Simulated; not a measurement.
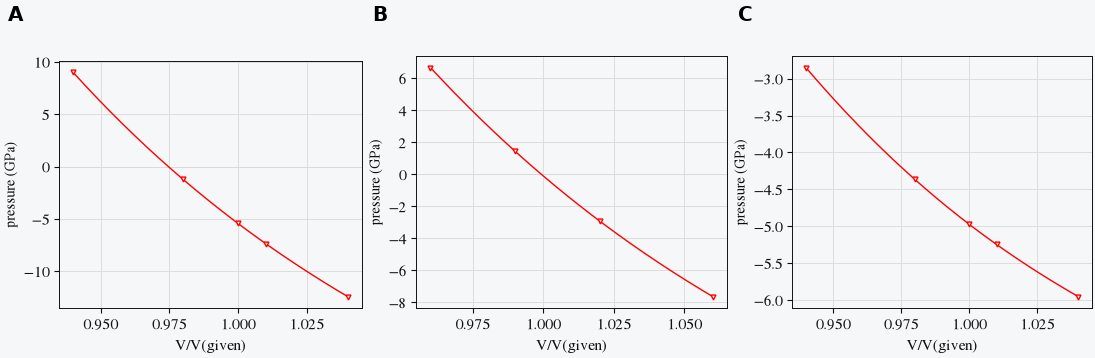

Each panel shows the pressure against V/V(given) for one of these solids: CuI, P6_3mc (No. 186), 28.5 Å³/atom; LuPt₃, Pm-3m (No. 221), 16.3 Å³/atom; SbPt, P6_3/mmc (No. 194), 20.2 Å³/atom.

Computed with an electronic-structure code: periodic Kohn-Sham DFT of a crystal at fixed atoms, scaled to the stated factor times the given cell; pressure positive in compression, energy less spherical unpolarised free atoms. Level: LDA.

Which panel belongs to which solid?

Answer. A is LuPt₃ (pressure from −12.4 GPa to 9.0 GPa); B is SbPt (pressure from −7.6 GPa to 6.7 GPa); C is CuI (pressure from −5.952 GPa to −2.850 GPa).

For CuI, limits of the calculation: PAW files made with PBE; field gradient without spin-orbit coupling on heavy atoms; no spin-orbit coupling on heavy atoms; the volumes run don't bracket the minimum of the energy, so any equilibrium value is extrapolated; the atomic fractions, and in a volume scan the shape, are frozen while scaling, which makes layered, chain and framework solids too stiff.

For LuPt₃, limits of the calculation: PAW files made with PBE; field gradient without spin-orbit coupling on heavy atoms; no gap: field gradients move with the k mesh; no spin-orbit coupling on heavy atoms.

For SbPt, limits of the calculation: PAW files made with PBE; field gradient without spin-orbit coupling on heavy atoms; no gap: field gradients move with the k mesh; no spin-orbit coupling on heavy atoms; the atomic fractions, and in a volume scan the shape, are frozen while scaling, which makes layered, chain and framework solids too stiff.

Time and hardware: 14 timed runs behind this (inputs of 4 atoms) took 11 to 80 s of wall time each (median 17 s), on one thread of Arm Neoverse V1 or Arm Neoverse V2. Launch command: `dft run input.yaml --threads 1 --pin off --max-ram 4096MiB --backend cpu --events-out ev --progress --plain --runs-dir out`. The hosts were shared, so the times are rough. The program was a development build.
